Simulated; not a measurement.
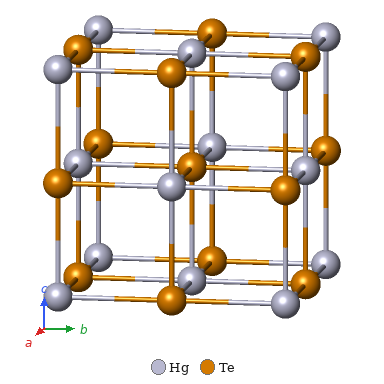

System: HgTe, space group Fm-3m (No. 225). The picture shows the conventional cell.

Starting cell:
```xyz
2
Lattice="0.0000 2.9215 2.9215 2.9215 0.0000 2.9215 2.9215 2.9215 0.0000" Properties=species:S:1:pos:R:3 pbc="T T T"
Hg    0.0000    0.0000    0.0000
Te    2.9215    2.9215    2.9215
```

One of the inputs:
```
crystal:
  lattice:
    - [0.0, 2.9215, 2.9215]
    - [2.9215, 0.0, 2.9215]
    - [2.9215, 2.9215, 0.0]
  atoms:
    - { symbol: Hg, position: [0.0, 0.0, 0.0] }
    - { symbol: Te, position: [0.5, 0.5, 0.5] }
kpoints:
  mp_grid: { grid: [12, 12, 12] }
  band_path:
    path:
      - [0.0, 0.0, 0.0]
      - [0.5, 0.0, 0.5]
      - [0.625, 0.25, 0.625]
      - [0.375, 0.375, 0.75]
      - [0.0, 0.0, 0.0]
      - [0.5, 0.5, 0.5]
      - [0.5, 0.25, 0.75]
      - [0.5, 0.0, 0.5]
    npoints: 8
scf:
  occupations: { method: fermi_dirac, width: 0.08 }
hamiltonian:
  xc: pbe
  pseudopotentials: { kind: paw }
output:
  forces: true
  stress: true
  eigenvalues: true
  efg: { contact_densities: true }
  populations: true
  bader: true
  dos: { projected: true, de: 0.2, e_range: [-14, 8] }
```

Computed with an electronic-structure code: periodic Kohn-Sham DFT of a crystal at fixed atoms, scaled to the stated factor times the given cell; pressure positive in compression. Level: PBE, no spin-orbit coupling.

- method: frozen-core PAW
- relativity: scalar
- k mesh: 12×12×12
- occupations: Fermi–Dirac
- smearing width: 0.08 eV
- wave cutoff: 420 eV
- PAW set: soft_2

V(given) is 24.94 Å³/atom.

Describe the result: the pressure against V/V(given). The V/V(given) takes the values 0.96, 0.98, 1.00, 1.02, 1.04.

The pressure falls from 14.802 GPa at V/V(given) 0.96 to 6.968 GPa at 1.04.

```tsv
V/V(given)	pressure (GPa)
0.96	14.802
0.98	12.509
1.00	10.455
1.02	8.615
1.04	6.968
```

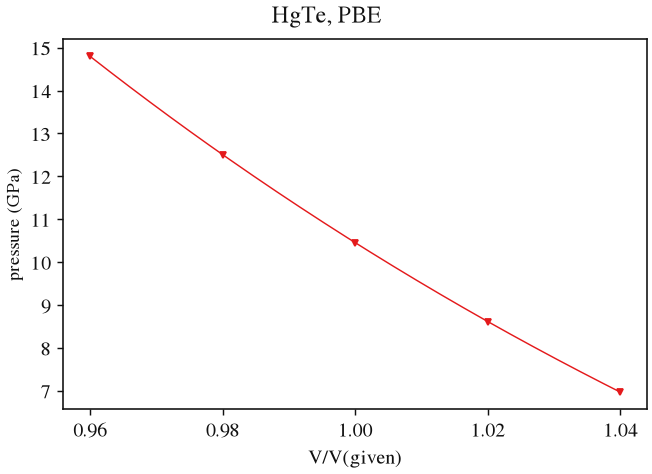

Caveats: no spin-orbit coupling on heavy atoms; the volumes run don't bracket the minimum of the energy, so any equilibrium value is extrapolated.

Time and hardware: 5 timed runs behind this (inputs of 2 atoms) took 6.6 to 24 s of wall time each (median 7.2 s), on one thread (processor not recorded). The program was a development build.
